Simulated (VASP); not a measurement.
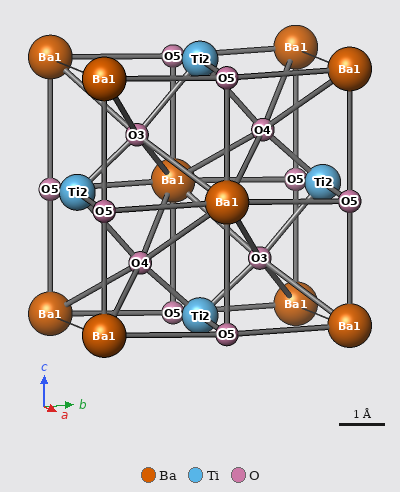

The input geometry (ball-and-stick view of the cell 2 times as large as that of the calculation, set on its symmetry axes, seen slightly off an axis; atoms are numbered from 1 in the order of the input). An atom can appear more than once, as a periodic image.

# Run report: BaTiO$_{3}$, single-point calculation at one volume of an equation of state (part 1 of 2)

System: BaTiO$_{3}$ (Amm2, 5 atoms in the cell).
Method: Kohn-Sham DFT of a periodic cell, r2SCAN, VASP PAW PBE potentials, recommended, no spin polarisation (VASP 6.6.1).

The structure derives from an entry of the Crystallography Open Database.

### OSZICAR
```
N       E                     dE             d eps       ncg     rms          rms(c)
DAV:   1     0.424487093836E+03    0.42449E+03   -0.21690E+04  2496   0.183E+03
DAV:   2    -0.456629427930E+02   -0.47015E+03   -0.46122E+03  3080   0.500E+02
DAV:   3    -0.947856509819E+02   -0.49123E+02   -0.48195E+02  3792   0.152E+02
DAV:   4    -0.970399639256E+02   -0.22543E+01   -0.22529E+01  3608   0.288E+01
DAV:   5    -0.971305376364E+02   -0.90574E-01   -0.90569E-01  3560   0.427E+00    0.223E+01
DAV:   6    -0.751218018044E+02    0.22009E+02   -0.53752E+01  3912   0.786E+01    0.693E+00
DAV:   7    -0.734037762844E+02    0.17180E+01   -0.57838E+00  2936   0.164E+01    0.424E+00
DAV:   8    -0.759099590041E+02   -0.25062E+01   -0.22076E+00  3480   0.122E+01    0.279E+00
DAV:   9    -0.738729547336E+02    0.20370E+01   -0.14720E+00  3024   0.104E+01    0.994E-01
DAV:  10    -0.741896847964E+02   -0.31673E+00   -0.45408E-01  3584   0.561E+00    0.106E+00
DAV:  11    -0.741451197463E+02    0.44565E-01   -0.41269E-02  3632   0.146E+00    0.132E+00
DAV:  12    -0.741721204769E+02   -0.27001E-01   -0.20346E-01  3560   0.413E+00    0.575E-01
DAV:  13    -0.742230889599E+02   -0.50968E-01   -0.45847E-02  2832   0.195E+00    0.235E-01
DAV:  14    -0.742241303568E+02   -0.10414E-02   -0.19706E-03  3384   0.409E-01    0.198E-01
DAV:  15    -0.742241819491E+02   -0.51592E-04   -0.14552E-03  2688   0.316E-01    0.746E-02
DAV:  16    -0.742245758469E+02   -0.39390E-03   -0.63683E-04  3056   0.245E-01    0.236E-02
DAV:  17    -0.742246054285E+02   -0.29582E-04   -0.34621E-05  3200   0.644E-02    0.180E-02
DAV:  18    -0.742245979310E+02    0.74975E-05   -0.39666E-05  3072   0.576E-02    0.269E-02
DAV:  19    -0.742246188686E+02   -0.20938E-04   -0.27563E-05  3064   0.590E-02    0.105E-02
DAV:  20    -0.742246223440E+02   -0.34754E-05   -0.59783E-06  3280   0.191E-02    0.492E-03
DAV:  21    -0.742246227281E+02   -0.38408E-06   -0.42993E-07  1360   0.664E-03
   1 F= -.74224623E+02 E0= -.74224623E+02  d E =-.967546E-69
```

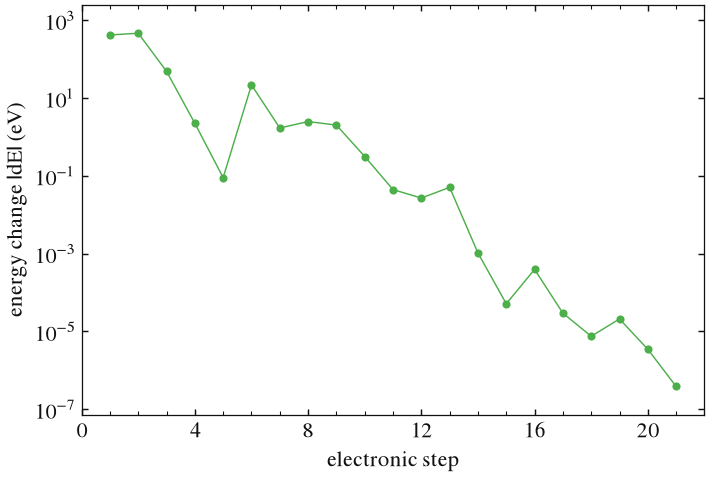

Convergence of the self-consistent field: energy change |dE| against the electronic step. It takes 21 electronic steps. The density is held fixed in the first few steps, and dE rises again when its update begins.

### Parts of OUTCAR
```
SYSTEM = BaTiO3
   PREC = Accurate
   ENCUT = 520
   EDIFF = 1E-6
   ISMEAR = 0
   LREAL = .FALSE.
   LASPH = .TRUE.
   NELM = 80
   ISIF = 2
   METAGGA = R2SCAN

 ion  position               nearest neighbor table
   1  0.000  0.007  0.007-   5 2.83   4 2.84   3 2.84   3 2.84   4 2.84   5 2.90   5 2.90   4 2.92
                             3 2.92   3 2.92   4 2.92   5 3.01   2 3.47   2 3.47   2 3.53   2 3.53
   2  0.500  0.523  0.523-   3 1.89   4 1.89   5 2.02   5 2.02   3 2.23   4 2.23   1 3.47   1 3.47
                             1 3.53   1 3.53   1 3.53   1 3.53   1 3.62   1 3.62
   3  0.500  0.981  0.494-   2 1.89   2 2.23   1 2.84   1 2.84   1 2.92   1 2.92
   4  0.500  0.494  0.981-   2 1.89   2 2.23   1 2.84   1 2.84   1 2.92   1 2.92
   5  0.000  0.492  0.492-   2 2.02   2 2.02   1 2.83   1 2.90   1 2.90   1 3.01

  LATTYP: Found a base centered orthorhombic cell.
 ALAT       =     5.8023880182
 B/A-ratio  =     1.0053073719
 C/A-ratio  =     0.6949303921

  Lattice vectors:

 A1 = (   0.0000000000,   2.9011940091,  -2.9165917246)
 A2 = (   0.0000000000,   2.9011940091,   2.9165917246)
 A3 = (   4.0322557808,   0.0000000000,   0.0000000000)

Analysis of symmetry for initial positions (statically):
=====================================================================
 Subroutine PRICEL returns:
 Original cell was already a primitive cell.

 Routine SETGRP: Setting up the symmetry group for a
 base centered orthorhombic supercell.

 Subroutine GETGRP returns: Found  4 space group operations
 (whereof  4 operations were pure point group operations)
 out of a pool of  8 trial point group operations.

The static configuration has the point symmetry C_2v.

Analysis of symmetry for dynamics (positions and initial velocities):
=====================================================================
 Subroutine PRICEL returns:
 Original cell was already a primitive cell.

 Routine SETGRP: Setting up the symmetry group for a
 base centered orthorhombic supercell.

 Subroutine GETGRP returns: Found  4 space group operations
 (whereof  4 operations were pure point group operations)
 out of a pool of  8 trial point group operations.

The dynamic configuration has the point symmetry C_2v.

 Subroutine INISYM returns: Found  4 space group operations
 (whereof  4 operations are pure point group operations),
 and found     1 'primitive' translations

----------------------------------------------------------------------------------------

                                     Primitive cell

  volume of cell :      68.2387

  direct lattice vectors                    reciprocal lattice vectors
     4.032255781  0.000000000  0.000000000     0.248000140  0.000000000  0.000000000
     0.000000000  2.901194009  2.916591725     0.000000000  0.172342835  0.171432976
     0.000000000 -2.901194009  2.916591725     0.000000000 -0.172342835  0.171432976

  length of vectors
     4.032255781  4.113810152  4.113810152     0.248000140  0.243087059  0.243087059

  position of ions in fractional coordinates (direct lattice)
     0.000000000  0.007200442  0.007200442
     0.500000000  0.522577660  0.522577660
     0.500000000  0.981215470  0.494082371
     0.500000000  0.494082371  0.981215470
     0.000000000  0.491804057  0.491804057

  ion indices of the primitive-cell ions
   primitive index   ion index
                 1           1
                 2           2
                 3           3
                 4           4
                 5           5

----------------------------------------------------------------------------------------

 KPOINTS: Automatic mesh

Automatic generation of k-mesh.
 Grid dimensions read from file:
 generate k-points for:    6    6    6

 Generating k-lattice:

  Cartesian coordinates                     Fractional coordinates (reciprocal lattice)
     0.041333357  0.000000000  0.000000000     0.166666667  0.000000000  0.000000000
     0.000000000  0.028723806  0.028572163     0.000000000  0.166666667  0.000000000
     0.000000000 -0.028723806  0.028572163     0.000000000  0.000000000  0.166666667

  Length of vectors
     0.041333357  0.040514510  0.040514510

  Shift w.r.t. Gamma in fractional coordinates (k-lattice)
     0.000000000  0.000000000  0.000000000

 Subroutine IBZKPT returns following result:
 ===========================================

 Found     52 irreducible k-points:

 Following reciprocal coordinates:
            Coordinates               Weight
  0.000000  0.000000  0.000000      1.000000
  0.166667  0.000000  0.000000      2.000000
  0.333333  0.000000  0.000000      2.000000
  0.500000  0.000000  0.000000      1.000000
  0.000000  0.166667 -0.000000      4.000000
  0.166667  0.166667 -0.000000      8.000000
  0.333333  0.166667 -0.000000      8.000000
  0.500000  0.166667 -0.000000      4.000000
  0.000000  0.333333 -0.000000      4.000000
  0.166667  0.333333 -0.000000      8.000000
  0.333333  0.333333 -0.000000      8.000000
  0.500000  0.333333 -0.000000      4.000000
  0.000000  0.500000 -0.000000      2.000000
  0.166667  0.500000 -0.000000      4.000000
  0.333333  0.500000 -0.000000      4.000000
  0.500000  0.500000 -0.000000      2.000000
  0.000000  0.166667  0.166667      2.000000
  0.166667  0.166667  0.166667      4.000000
  0.333333  0.166667  0.166667      4.000000
  0.500000  0.166667  0.166667      2.000000
  0.000000  0.333333  0.166667      4.000000
  0.166667  0.333333  0.166667      8.000000
  0.333333  0.333333  0.166667      8.000000
  0.500000  0.333333  0.166667      4.000000
 [... further k-points ...]
   k-points           NKPTS =     52   k-points in BZ     NKDIM =     52   number of bands    NBANDS=     24
   number of dos      NEDOS =    301   number of ions     NIONS =      5
   total plane-waves  NPLWV =  30720
   dimension x,y,z NGX =    30 NGY =   32 NGZ =   32
   dimension x,y,z NGXF=    60 NGYF=   64 NGZF=   64
   ions per type =               1   1   3
   NGX,Y,Z   is equivalent  to a cutoff of  12.37, 12.93, 12.93 a.u.
   NGXF,Y,Z  is equivalent  to a cutoff of  24.74, 25.86, 25.86 a.u.
 SYSTEM =  BaTiO3
   PREC   = accura    normal or accurate (medium, high low for compatibility)
   ISTART =      0    job   : 0-new  1-cont  2-samecut
   ICHARG =      2    charge: 1-file 2-atom 10-const
   ISPIN  =      1    spin polarized calculation?
   LNONCOLLINEAR =      F non collinear calculations
   LSORBIT =      F    spin-orbit coupling
   LASPH  =      T    aspherical Exc in radial PAW
   ENCUT  =  520.0 eV  38.22 Ry    6.18 a.u.   7.50  7.65  7.65*2*pi/ulx,y,z
   NELM   =     80;   NELMIN=  2; NELMDL= -5     # of ELM steps
   EDIFF  = 0.1E-05   stopping-criterion for ELM
   LREAL  =      F    real-space projection
   EDIFFG = 0.1E-04   stopping-criterion for IOM
   NSW    =      0    number of steps for IOM
   IBRION =     -1    ionic relax: 0-MD 1-quasi-New 2-CG
   NFREE  =      0    steps in history (QN), initial steepest desc. (CG)
   ISIF   =      2    stress and relaxation
   ISYM   =      2    0-nonsym 1-usesym 2-fastsym
   POTIM  = 0.5000    time-step for ionic-motion
   TEBEG  =    0.0;   TEEND  =   0.0 temperature during run
   PSTRESS=    0.0 pullay stress
   NELECT =      40.0000    total number of electrons
   NUPDOWN=      -1.0000    fix difference up-down
   EMIN   =  10.00;   EMAX   =-10.00  energy-range for DOS
   EFERMI =   0.00;   METHOD = LEGACY
   ISMEAR =     0;   SIGMA  =   0.02  broadening in eV -4-tet -1-fermi 0-gaus
   EFERMI_NEDOS =   21; number of points for ismear=-14 and -15
   IALGO  =     38    algorithm
   IMIX   =      4    mixing-type and parameters
     AMIX     =   0.40;   BMIX     =  1.00
     AMIX_MAG =   1.60;   BMIX_MAG =  1.00
  volume/ion in A,a.u.               =      13.65        92.10
  Fermi-wavevector in a.u.,A,eV,Ry     =   1.370097  2.589108 25.540393  1.877166
  Thomas-Fermi vector in A             =   2.495914
   LORBIT       =      0    0 simple, 1 ext, 2 COOP (PROOUT), +10 PAW based schemes
   METAGGA = R2SCAN    functional components
   LHFCALC =     F    Hartree Fock is set to
   AEXX    =    0.0000 exact exchange contribution
   IVDW    =     0    specifies the selected vdW correction
   LEPSILON=     F    determine dielectric tensor
   LRPA    =     F    only Hartree local field effects (RPA)
 non-spin polarized calculation
 Gauss-broadening in eV      SIGMA  =   0.02
  energy-cutoff  :      520.00
  volume of cell :       68.24
 maximum number of plane-waves:      1854
 NGX is ok and might be reduce to    30
   NGX = 15   NGY = 15   NGZ = 15

 number of electron      39.9999975 magnetization

 Free energy of the ion-electron system (eV)
  ---------------------------------------------------
  ext. energy  EPLUGINS =         0.00000000
  ---------------------------------------------------
  free energy    TOTEN  =       -74.22462273 eV

  energy without entropy =      -74.22462273  energy(sigma->0) =      -74.22462273

 E-fermi :   3.3079     XC(G=0): -11.5493     alpha+bet :-13.6636
```

Command: `mpirun -np 2 vasp_std > vasp.out`.
